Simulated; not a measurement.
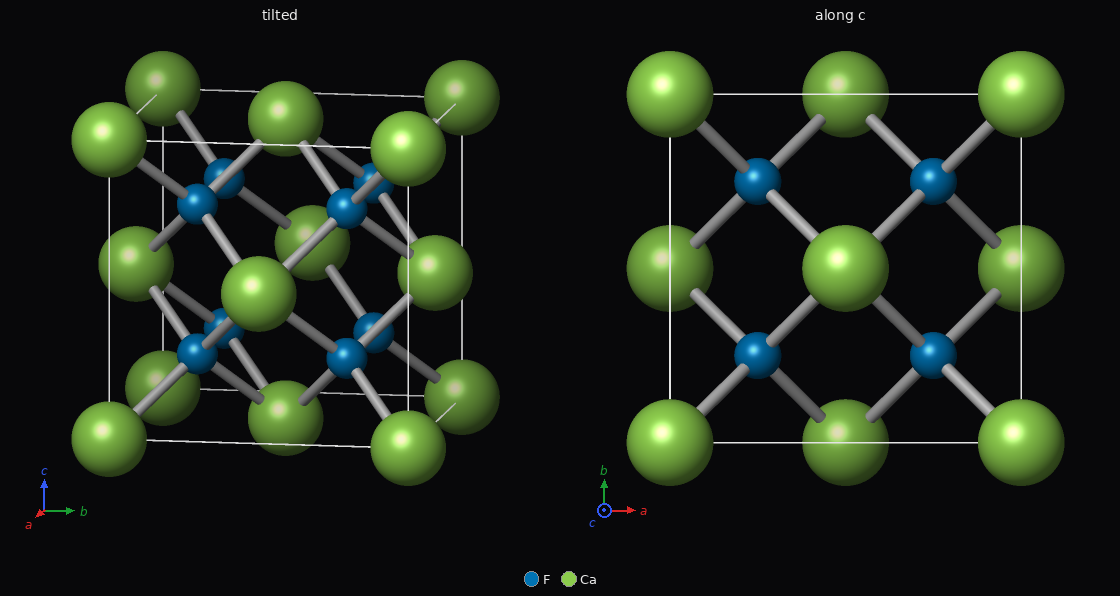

View slightly off an axis and along the c axis, drawn as a ball-and-stick model. One drawn cell (a repeat of the simulation cell) is framed, with atoms on its boundary repeated.

CaF₂, a = 5.485 Å, b = 5.439 Å, c = 5.439 Å, α = 90.00°, β = 90.00°, γ = 90.00°. Strictly the space group is I4/mmm (No. 139, within 0.01 Å). It is a distorted form of a face-centred cubic structure, space group Fm-3m (No. 225) within 0.25 Å: fluorite (CaF₂ type). Provenance: a structure based on an entry of the Crystallography Open Database. The cell was then strained or its atoms displaced on purpose. The program was used for an electronic-structure calculation on it.

This one geometry was computed with an electronic-structure code (DFT, plane waves, PAW) at three levels of theory: r2SCAN, HSE06 and PBE. It was relaxed with r2SCAN and then strained.

### Which level gives the highest pressure at this volume, and what does that say about its equilibrium volume?

Highest: PBE (2.6 GPa), which points to the largest equilibrium volume. Lowest, with the smallest volume: r2SCAN (-0.7 GPa). Levels within 0.5 GPa of each other can't be told apart.

### How does the band gap change with the level of theory?

PBE: a gap of 7.31 eV, indirect; r2SCAN: a gap of 7.96 eV, indirect; HSE06: a gap of 9.38 eV, indirect.

### Collect the results in a table.

| level | cutoff (eV) | k-mesh of the run's cell | gap (eV) | pressure (GPa) |
| --- | --- | --- | --- | --- |
| r2SCAN | 500 | 8×8×8 | 7.96 | -0.7 |
| HSE06 | 420 | 6×6×6 | 9.38 | 0.6 |
| PBE | 420 | 8×8×8 | 7.31 | 2.6 |

Gaps are taken on the k-mesh, the band path or extra points of each run.

Wall-clock times with 3 atoms in the input: PBE single point, 0.72 s; r2SCAN single point, 1.5 s; HSE06 single point, 15 s. They ran on 4 threads of Arm Neoverse V2. Launch command: `dft run input.yaml --threads 4 --pin off --max-ram 4608MiB --backend cpu --events-out ev --progress --plain --runs-dir out`. The times give a sense of scale, and aren't a controlled comparison. The hosts were shared, and the program was a development build.
